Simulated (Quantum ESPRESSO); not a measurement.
# Al2Pt (Fm-3m) in Quantum ESPRESSO: further runs

One crystal, Al2Pt, is run at these levels: PBEsol, PBE; tasks: single point, equation of state.

Everything below comes from runs of Quantum ESPRESSO 7.5. Logs are shortened: lines on timing, memory, paths and dates and some standing lists are left out, and cuts for length are marked.

### 1 The crystal as given

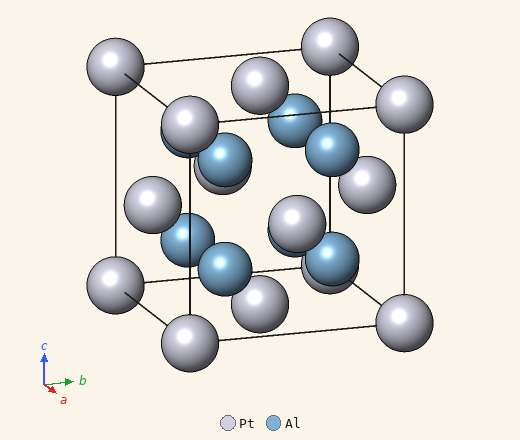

The structure, seen slightly off an axis (platinum light grey, aluminium light blue).

### 2 Single point, PBEsol, 16.17 Å³/atom

The input, pw.in:

```
&CONTROL
  calculation = 'scf'
  prefix = 'pwscf'
  outdir = './tmp'
  pseudo_dir = './pseudo'
  tprnfor = .true.
  tstress = .true.
  disk_io = 'nowf'
/
&SYSTEM
  ibrav = 0
  nat = 3
  ntyp = 2
  ecutwfc = 45
  ecutrho = 360
  nbnd = 18
  occupations = 'smearing'
  smearing = 'fd'
  degauss = 0.00367493
/
&ELECTRONS
  conv_thr = 6d-10
  electron_maxstep = 120
  mixing_beta = 0.5
/
ATOMIC_SPECIES
Pt   195.0840 pt_pbesol_v1.4.uspp.F.UPF
Al    26.9815 al_pbesol_v1.uspp.F.UPF
CELL_PARAMETERS angstrom
   0.0000000000    2.8946769513    2.8946769513
   2.8946769513    0.0000000000    2.8946769513
   2.8946769513    2.8946769513    0.0000000000
ATOMIC_POSITIONS crystal
Pt     0.0000000000    0.0000000000    0.0000000000
Al     0.7500000000    0.7500000000    0.7500000000
Al     0.2500000000    0.2500000000    0.2500000000
K_POINTS automatic
8 8 8 0 0 0
```

Potentials or basis: GBRV 1.5 PBEsol.

Started as:

```console
> OMP_NUM_THREADS=1 mpirun -n 2 pw.x -nk 2 -in pw.in > pw.out
```

pw.out:

```text
This program is part of the open-source Quantum ESPRESSO suite
     for quantum simulation of materials; please cite
         "P. Giannozzi et al., J. Phys.:Condens. Matter 21 395502 (2009);
         "P. Giannozzi et al., J. Phys.:Condens. Matter 29 465901 (2017);
         "P. Giannozzi et al., J. Chem. Phys. 152 154105 (2020);
     in publications or presentations arising from this work. More details at

     Message from routine setup:
     using ibrav=0 with symmetry is DISCOURAGED, use correct ibrav instead

     K-points division:     npool     =       2
     Subspace diagonalization in iterative solution of the eigenvalue problem:
     a serial algorithm will be used

     G-vector sticks info
     --------------------
     sticks:   dense  smooth     PW     G-vecs:    dense   smooth      PW
     Sum        1495     745    223                37917    13371    2229

     Using Slab Decomposition

     bravais-lattice index     =            0
     lattice parameter (alat)  =       7.7360  a.u.
     unit-cell volume          =     327.3610 (a.u.)^3
     number of atoms/cell      =            3
     number of atomic types    =            2
     number of electrons       =        22.00
     number of Kohn-Sham states=           18
     kinetic-energy cutoff     =      45.0000  Ry
     charge density cutoff     =     360.0000  Ry
     scf convergence threshold =      6.0E-10
     mixing beta               =       0.5000
     number of iterations used =            8  plain     mixing
     Exchange-correlation= SLA  PW   PSX  PSC
                           (   1   4  10   8   0   0   0)

     celldm(1)=   7.735956  celldm(2)=   0.000000  celldm(3)=   0.000000
     celldm(4)=   0.000000  celldm(5)=   0.000000  celldm(6)=   0.000000

     crystal axes: (cart. coord. in units of alat)
               a(1) = (   0.000000   0.707107   0.707107 )
               a(2) = (   0.707107   0.000000   0.707107 )
               a(3) = (   0.707107   0.707107   0.000000 )

     reciprocal axes: (cart. coord. in units 2 pi/alat)
               b(1) = ( -0.707107  0.707107  0.707107 )
               b(2) = (  0.707107 -0.707107  0.707107 )
               b(3) = (  0.707107  0.707107 -0.707107 )

     PseudoPot. # 1 for Pt read from file:
     pt_pbesol_v1.4.uspp.F.UPF
     Pseudo is Ultrasoft + core correction, Zval = 16.0
     Generated by new atomic code, or converted to UPF format
     Using radial grid of  985 points,  6 beta functions with:
                l(1) =   0
                l(2) =   0
                l(3) =   1
                l(4) =   1
                l(5) =   2
                l(6) =   2
     Q(r) pseudized with  8 coefficients,  rinner =    1.300   1.300   1.300
                                                       1.300   1.300

     PseudoPot. # 2 for Al read from file:
     al_pbesol_v1.uspp.F.UPF
     Pseudo is Ultrasoft + core correction, Zval =  3.0
     Generated by new atomic code, or converted to UPF format
     Using radial grid of  893 points,  3 beta functions with:
                l(1) =   0
                l(2) =   1
                l(3) =   2
     Q(r) pseudized with  8 coefficients,  rinner =    0.900   0.900   0.900
                                                       0.900   0.900

     atomic species   valence    mass     pseudopotential
     Pt               16.00   195.08400     Pt( 1.00)
     Al                3.00    26.98150     Al( 1.00)

     48 Sym. Ops., with inversion, found

   Cartesian axes

     site n.     atom                  positions (alat units)
         1        Pt     tau(   1) = (   0.0000000   0.0000000   0.0000000  )
         2        Al     tau(   2) = (   1.0606602   1.0606602   1.0606602  )
         3        Al     tau(   3) = (   0.3535534   0.3535534   0.3535534  )

     number of k points=    29  Fermi-Dirac smearing, width (Ry)=  0.0037
                       cart. coord. in units 2pi/alat
        k(    1) = (   0.0000000   0.0000000   0.0000000), wk =   0.0039062
        k(    2) = (   0.0883883   0.0883883  -0.0883883), wk =   0.0312500
        k(    3) = (   0.1767767   0.1767767  -0.1767767), wk =   0.0312500
        k(    4) = (   0.2651650   0.2651650  -0.2651650), wk =   0.0312500
        k(    5) = (  -0.3535534  -0.3535534   0.3535534), wk =   0.0156250
        k(    6) = (   0.1767767   0.0000000   0.0000000), wk =   0.0234375
[... 21 lines left out ...]
        k(   28) = (  -0.7071068   0.1767767  -0.0000000), wk =   0.0468750
        k(   29) = (  -0.7071068   0.3535534   0.0000000), wk =   0.0234375

     Dense  grid:    37917 G-vectors     FFT dimensions: (  48,  48,  48)

     Smooth grid:    13371 G-vectors     FFT dimensions: (  36,  36,  36)

     Initial potential from superposition of free atoms

     starting charge      21.4953, renormalised to      22.0000

     negative rho (up, down):  1.814E-01 0.000E+00
     Starting wfcs are   20 randomized atomic wfcs

     Self-consistent Calculation

     iteration #  1     ecut=    45.00 Ry     beta= 0.50
     Davidson diagonalization with overlap
     ethr =  1.00E-02,  avg # of iterations =  4.2

     negative rho (up, down):  1.660E-01 0.000E+00

     total energy              =    -223.02300163 Ry
     estimated scf accuracy    <       2.29643728 Ry

     iteration #  2     ecut=    45.00 Ry     beta= 0.50
     Davidson diagonalization with overlap
     ethr =  1.00E-02,  avg # of iterations =  2.1

     negative rho (up, down):  1.703E-01 0.000E+00

     total energy              =    -223.87677811 Ry
     estimated scf accuracy    <       1.49031471 Ry

     iteration #  3     ecut=    45.00 Ry     beta= 0.50
     Davidson diagonalization with overlap
     ethr =  6.77E-03,  avg # of iterations =  1.8

     negative rho (up, down):  1.681E-01 0.000E+00

     total energy              =    -224.04728751 Ry
     estimated scf accuracy    <       0.04120962 Ry

     iteration #  4     ecut=    45.00 Ry     beta= 0.50
     Davidson diagonalization with overlap
     ethr =  1.87E-04,  avg # of iterations =  2.8
[... 37 lines left out ...]
     negative rho (up, down):  1.684E-01 0.000E+00

     total energy              =    -224.06623238 Ry
     estimated scf accuracy    <       0.00000018 Ry

     iteration #  9     ecut=    45.00 Ry     beta= 0.50
     Davidson diagonalization with overlap
     ethr =  8.09E-10,  avg # of iterations =  2.0

     negative rho (up, down):  1.684E-01 0.000E+00

     total energy              =    -224.06623244 Ry
     estimated scf accuracy    <       0.00000002 Ry

     iteration # 10     ecut=    45.00 Ry     beta= 0.50
     Davidson diagonalization with overlap
     ethr =  7.84E-11,  avg # of iterations =  1.9

     negative rho (up, down):  1.684E-01 0.000E+00

     End of self-consistent calculation

          k = 0.0000 0.0000 0.0000 (  1687 PWs)   bands (ev):

   -41.3715 -41.3715 -41.3715   1.2563   6.5585   6.5585   6.5585   8.0054
     8.0054  15.3455  15.8425  15.8425  15.8425  17.7261  17.7261  17.7263
    18.4908  18.4908

          k = 0.0884 0.0884-0.0884 (  1684 PWs)   bands (ev):

   -41.3721 -41.3716 -41.3716   1.4825   6.4374   6.6342   6.6342   7.9798
     7.9798  13.6908  15.3335  15.3335  15.6361  18.0201  18.1073  18.1073
    18.3217  18.3217

          k = 0.1768 0.1768-0.1768 (  1657 PWs)   bands (ev):

   -41.3735 -41.3718 -41.3718   2.1325   6.1521   6.7914   6.7914   7.9851
     7.9851  11.0489  14.3264  14.3264  16.0025  17.6490  17.6682  17.6682
    19.5474  19.5474

          k = 0.2652 0.2652-0.2652 (  1667 PWs)   bands (ev):

   -41.3750 -41.3721 -41.3721   3.0685   5.8211   6.8822   6.8822   8.1343
     8.1343   8.9428  13.3856  13.3856  15.9126  17.4439  17.4439  17.7730
    21.0081  21.0081

          k =-0.3536-0.3536 0.3536 (  1676 PWs)   bands (ev):

   -41.3755 -41.3722 -41.3722   3.6855   5.5803   6.8956   6.8956   8.0477
     8.2536   8.2536  12.9886  12.9886  15.7952  17.3820  17.3820  17.8847
    21.8667  21.8667

          k = 0.1768 0.0000 0.0000 (  1683 PWs)   bands (ev):

   -41.3721 -41.3717 -41.3717   1.5593   6.3856   6.6750   6.6750   7.8451
     8.0797  14.3618  14.3618  14.6194  15.3753  16.9986  18.3024  18.6919
    18.6920  19.5671

          k = 0.2652 0.0884-0.0884 (  1670 PWs)   bands (ev):

   -41.3731 -41.3720 -41.3719   2.0744   6.1643   6.8223   6.8308   7.7283
     8.1462  11.8384  13.4390  14.1268  15.8234  16.8377  18.3581  18.6217
    18.8617  20.7127

          k = 0.3536 0.1768-0.1768 (  1671 PWs)   bands (ev):

   -41.3745 -41.3722 -41.3722   2.9458   5.8869   6.8856   6.9641   7.8674
     8.2490   9.5014  12.7396  13.1340  15.6987  18.1173  18.2417  18.4093
    18.6618  22.1246

          k =-0.2652-0.4419 0.4419 (  1673 PWs)   bands (ev):

   -41.3753 -41.3725 -41.3723   3.8112   5.6188   6.8397   7.0144   8.0415
     8.2499   8.2645  12.2674  12.5711  15.6018  17.7645  18.1315  18.6568
    20.3868  22.1207

          k =-0.1768-0.3536 0.3536 (  1668 PWs)   bands (ev):

   -41.3751 -41.3726 -41.3722   3.5730   5.7151   6.8212   7.0276   8.0320
     8.1369   8.6281  11.9719  13.1640  15.7387  17.5964  17.8750  18.9304
    20.7606  20.9166

          k =-0.0884-0.2652 0.2652 (  1663 PWs)   bands (ev):

   -41.3740 -41.3724 -41.3719   2.6212   6.0016   6.8119   6.9542   7.8109
     8.1928  10.2292  12.3618  14.3133  16.1912  17.3355  17.5895  19.0978
    19.2466  19.5492

          k = 0.0000-0.1768 0.1768 (  1683 PWs)   bands (ev):

   -41.3728 -41.3720 -41.3717   1.8529   6.2672   6.7307   6.7589   7.8436
     8.0699  12.4772  13.2686  15.4980  16.3303  17.0797  17.7255  17.8708
    18.8510  19.1658

          k = 0.3536 0.0000 0.0000 (  1700 PWs)   bands (ev):

   -41.3735 -41.3723 -41.3723   2.4511   6.0058   7.0250   7.0250   7.4310
     8.2668  12.0233  12.4719  12.4719  15.4416  15.8473  19.7692  19.7692
    19.8721  20.9063

          k = 0.4419 0.0884-0.0884 (  1670 PWs)   bands (ev):

   -41.3744 -41.3727 -41.3726   3.2186   5.8086   6.9654   7.2357   7.5768
     8.3601   9.9181  11.7696  11.8858  15.5330  16.3106  19.3302  19.9020
    20.5502  21.9971

          k =-0.1768-0.5303 0.5303 (  1667 PWs)   bands (ev):

   -41.3749 -41.3732 -41.3726   4.1857   5.6430   6.7011   7.3443   8.0771
     8.2095   8.3030  11.0703  11.6526  15.4938  17.7628  18.6486  19.5830
    20.9606  22.5559

          k =-0.0884-0.4419 0.4419 (  1664 PWs)   bands (ev):

   -41.3748 -41.3736 -41.3725   4.3828   5.6875   6.6144   7.3743   7.5197
     7.9729   8.9433  10.3827  12.2758  15.5649  18.2203  18.9829  19.3246
    21.2647  21.3083

          k = 0.0000-0.3536 0.3536 (  1658 PWs)   bands (ev):

   -41.3744 -41.3733 -41.3722   3.4746   5.8472   6.7324   7.2497   7.7264
     8.1294   9.5269  10.6598  13.3347  15.8284  17.9572  18.3823  19.2999
    19.7923  21.5018

          k = 0.5303-0.0000 0.0000 (  1672 PWs)   bands (ev):

   -41.3749 -41.3729 -41.3729   3.8610   5.6679   6.8542   7.5643   7.5643
     8.4665   9.4955  10.9359  10.9359  15.4716  15.5050  20.3446  21.3678
    21.3678  22.0398

          k =-0.0884-0.6187 0.6187 (  1671 PWs)   bands (ev):

   -41.3752 -41.3733 -41.3730   4.7767   5.5806   6.3747   7.7561   8.0331
     8.2584   8.4083  10.3656  10.7033  15.4705  16.1170  19.6301  21.5418
    22.7009  22.7467

          k = 0.0000-0.5303 0.5303 (  1666 PWs)   bands (ev):

   -41.3748 -41.3739 -41.3728   5.1741   5.7928   6.0257   7.3873   7.7392
     8.0637   8.7565   9.8665  11.2976  15.4838  17.5735  18.8988  20.9368
    21.4422  22.2663

          k =-0.7071 0.0000 0.0000 (  1660 PWs)   bands (ev):

   -41.3755 -41.3731 -41.3731   5.2860   5.5377   5.9488   7.9370   7.9370
     8.3584   8.5534  10.2208  10.2208  15.4013  15.5310  20.1102  23.1806
    23.1806  23.4407

          k = 0.3536 0.1768 0.0000 (  1668 PWs)   bands (ev):

   -41.3739 -41.3726 -41.3721   2.7150   5.9633   6.8683   7.0692   7.6367
     8.2601  10.5945  11.8036  13.4706  16.3460  16.5072  18.1592  19.0020
    20.3232  20.7921

          k =-0.2652-0.4419 0.6187 (  1663 PWs)   bands (ev):

   -41.3747 -41.3731 -41.3724   3.6574   5.7638   6.7712   7.2432   7.8581
     8.1459   9.0301  11.0680  12.5742  16.0928  17.3595  18.3578  19.4309
    20.2637  21.8190

          k =-0.1768-0.3536 0.5303 (  1676 PWs)   bands (ev):

   -41.3751 -41.3732 -41.3725   4.3157   5.6073   6.7060   7.2570   7.5764
     8.2366   8.5349  10.9744  12.0785  15.9499  17.4682  19.0549  19.4519
    20.6213  21.3840

          k =-0.1768-0.5303 0.7071 (  1662 PWs)   bands (ev):

   -41.3748 -41.3732 -41.3728   4.0732   5.6770   6.7098   7.5741   7.7818
     8.1975   9.0082  10.4959  11.4940  16.1315  16.2479  18.7619  21.0999
    21.3083  22.1749

          k =-0.0884-0.4419 0.6187 (  1671 PWs)   bands (ev):

   -41.3748 -41.3738 -41.3729   4.9833   5.6252   6.4315   7.1930   7.7060
     8.2853   8.6977   9.9089  11.2824  16.1823  17.6695  18.1994  20.0850
    21.3714  23.0765

          k = 0.0000-0.3536 0.5303 (  1665 PWs)   bands (ev):

   -41.3745 -41.3740 -41.3727   4.6124   5.7184   6.5756   7.2407   7.6158
     7.9912   9.3603   9.6061  11.7921  16.3374  17.5841  18.7018  19.6551
    20.5446  23.1536

          k =-0.7071 0.1768-0.0000 (  1670 PWs)   bands (ev):

   -41.3752 -41.3735 -41.3731   5.5644   5.5654   5.8359   7.5625   7.9374
     8.2730   8.4997   9.8462  10.7329  16.0714  16.1865  19.1359  21.2772
    22.5983  23.4268

          k =-0.7071 0.3536 0.0000 (  1648 PWs)   bands (ev):

   -41.3743 -41.3743 -41.3731   5.6627   5.6627   6.2808   6.4753   7.9378
     8.5000   9.0401   9.0401  11.0288  17.4345  17.4345  18.2149  18.4909
    22.3373  24.3036

     the Fermi energy is    11.9417 ev

!    total energy              =    -224.06623244 Ry
     estimated scf accuracy    <          1.7E-11 Ry
     smearing contrib. (-TS)   =      -0.00086171 Ry
     internal energy E=F+TS    =    -224.06537073 Ry

     The total energy is F=E-TS. E is the sum of the following terms:
     one-electron contribution =     -79.82986178 Ry
     hartree contribution      =      51.84478839 Ry
     xc contribution           =     -65.38552844 Ry
     ewald contribution        =    -130.69476890 Ry

     convergence has been achieved in  10 iterations

     negative rho (up, down):  1.684E-01 0.000E+00

     Forces acting on atoms (cartesian axes, Ry/au):

     atom    1 type  1   force =    -0.00000000   -0.00000000   -0.00000000
     atom    2 type  2   force =     0.00000000    0.00000000   -0.00000000
     atom    3 type  2   force =     0.00000000   -0.00000000   -0.00000000

     Total force =     0.000000     Total SCF correction =     0.000000

     Computing stress (Cartesian axis) and pressure

     negative rho (up, down):  1.684E-01 0.000E+00
          total   stress  (Ry/bohr**3)                   (kbar)     P=       82.80
   0.00056285  -0.00000000  -0.00000000           82.80       -0.00       -0.00
  -0.00000000   0.00056285   0.00000000           -0.00       82.80        0.00
  -0.00000000   0.00000000   0.00056285           -0.00        0.00       82.80

=------------------------------------------------------------------------------=
   JOB DONE.
=------------------------------------------------------------------------------=
```

Run time: 12 s. Hardware: 2 MPI ranks of Arm Neoverse V1, shared host; peak memory 0.26 GiB.

Results:

```
Free energy            : -3048.5764 eV
Pressure               : 8.3 GPa
Band gap on the k mesh : none (metal or under the smearing width)
```

### 3 Single point, PBEsol, 16.51 Å³/atom

Changes to pw.in since step 2:

```diff
@@ -29,5 +29,5 @@
 CELL_PARAMETERS angstrom
-   0.0000000000    2.8946769513    2.8946769513
-   2.8946769513    0.0000000000    2.8946769513
-   2.8946769513    2.8946769513    0.0000000000
+   0.0000000000    2.9150626719    2.9150626719
+   2.9150626719    0.0000000000    2.9150626719
+   2.9150626719    2.9150626719    0.0000000000
 ATOMIC_POSITIONS crystal
```

Potentials or basis: GBRV 1.5 PBEsol.

Started as:

```console
> OMP_NUM_THREADS=1 mpirun -n 2 pw.x -nk 2 -in pw.in > pw.out
```

It took 14 s on 2 MPI ranks of Arm Neoverse V1, shared host; peak memory 0.28 GiB.

The run converged. Its results:

- Free energy: -3048.6194 eV
- Pressure: 4.8 GPa
- Band gap on the k mesh: none (metal or under the smearing width)

### 4 Single point, PBEsol, 16.86 Å³/atom

Changes to pw.in since step 3:

```diff
@@ -29,5 +29,5 @@
 CELL_PARAMETERS angstrom
-   0.0000000000    2.9150626719    2.9150626719
-   2.9150626719    0.0000000000    2.9150626719
-   2.9150626719    2.9150626719    0.0000000000
+   0.0000000000    2.9351671877    2.9351671877
+   2.9351671877    0.0000000000    2.9351671877
+   2.9351671877    2.9351671877    0.0000000000
 ATOMIC_POSITIONS crystal
```

Started as:

```console
> OMP_NUM_THREADS=1 mpirun -n 2 pw.x -nk 2 -in pw.in > pw.out
```

It took 14 s on 2 MPI ranks of Arm Neoverse V1, shared host; peak memory 0.28 GiB.

Results (log left out):

```
Free energy            : -3048.6407 eV
Pressure               : 1.6 GPa
Band gap on the k mesh : none (metal or under the smearing width)
```

### 5 Single point, PBEsol, 17.20 Å³/atom

Changes to pw.in since step 4:

```diff
@@ -29,5 +29,5 @@
 CELL_PARAMETERS angstrom
-   0.0000000000    2.9351671877    2.9351671877
-   2.9351671877    0.0000000000    2.9351671877
-   2.9351671877    2.9351671877    0.0000000000
+   0.0000000000    2.9550000000    2.9550000000
+   2.9550000000    0.0000000000    2.9550000000
+   2.9550000000    2.9550000000    0.0000000000
 ATOMIC_POSITIONS crystal
```

Started as:

```console
> OMP_NUM_THREADS=1 mpirun -n 2 pw.x -nk 2 -in pw.in > pw.out
```

It took 14 s on 2 MPI ranks of Arm Neoverse V1, shared host; peak memory 0.28 GiB.

Results (log left out):

```
Free energy            : -3048.6430 eV
Pressure               : -1.2 GPa
Band gap on the k mesh : none (metal or under the smearing width)
```

### 6 Single point, PBEsol, 17.55 Å³/atom

Changes to pw.in since step 5:

```diff
@@ -29,5 +29,5 @@
 CELL_PARAMETERS angstrom
-   0.0000000000    2.9550000000    2.9550000000
-   2.9550000000    0.0000000000    2.9550000000
-   2.9550000000    2.9550000000    0.0000000000
+   0.0000000000    2.9745701068    2.9745701068
+   2.9745701068    0.0000000000    2.9745701068
+   2.9745701068    2.9745701068    0.0000000000
 ATOMIC_POSITIONS crystal
```

Potentials or basis: GBRV 1.5 PBEsol.

Started as:

```console
> OMP_NUM_THREADS=1 mpirun -n 2 pw.x -nk 2 -in pw.in > pw.out
```

Wall time 14 s (2 MPI ranks of Arm Neoverse V1, shared host); peak memory 0.28 GiB.

The run converged. Its results:

* Free energy: -3048.6277 eV
* Pressure: -3.8 GPa
* Band gap on the k mesh: none (metal or under the smearing width)

### 7 Single point, PBEsol, 17.89 Å³/atom

Changes to pw.in since step 6:

```diff
@@ -29,5 +29,5 @@
 CELL_PARAMETERS angstrom
-   0.0000000000    2.9745701068    2.9745701068
-   2.9745701068    0.0000000000    2.9745701068
-   2.9745701068    2.9745701068    0.0000000000
+   0.0000000000    2.9938860383    2.9938860383
+   2.9938860383    0.0000000000    2.9938860383
+   2.9938860383    2.9938860383    0.0000000000
 ATOMIC_POSITIONS crystal
```

Started as:

```console
> OMP_NUM_THREADS=1 mpirun -n 2 pw.x -nk 2 -in pw.in > pw.out
```

Run time: 14 s. Hardware: 2 MPI ranks of Arm Neoverse V1, shared host; peak memory 0.28 GiB.

Results (log left out):

```
Free energy            : -3048.5971 eV
Pressure               : -6.0 GPa
Band gap on the k mesh : none (metal or under the smearing width)
```

### 8 Single point, PBEsol, 18.23 Å³/atom

Changes to pw.in since step 7:

```diff
@@ -29,5 +29,5 @@
 CELL_PARAMETERS angstrom
-   0.0000000000    2.9938860383    2.9938860383
-   2.9938860383    0.0000000000    2.9938860383
-   2.9938860383    2.9938860383    0.0000000000
+   0.0000000000    3.0129558903    3.0129558903
+   3.0129558903    0.0000000000    3.0129558903
+   3.0129558903    3.0129558903    0.0000000000
 ATOMIC_POSITIONS crystal
```

Started as:

```console
> OMP_NUM_THREADS=1 mpirun -n 2 pw.x -nk 2 -in pw.in > pw.out
```

Wall time 14 s (2 MPI ranks of Arm Neoverse V1, shared host); peak memory 0.3 GiB.

Results (log left out):

* Free energy: -3048.5525 eV
* Pressure: -8.1 GPa
* Band gap on the k mesh: none (metal or under the smearing width)

(Part 1 of 2 ends here.)
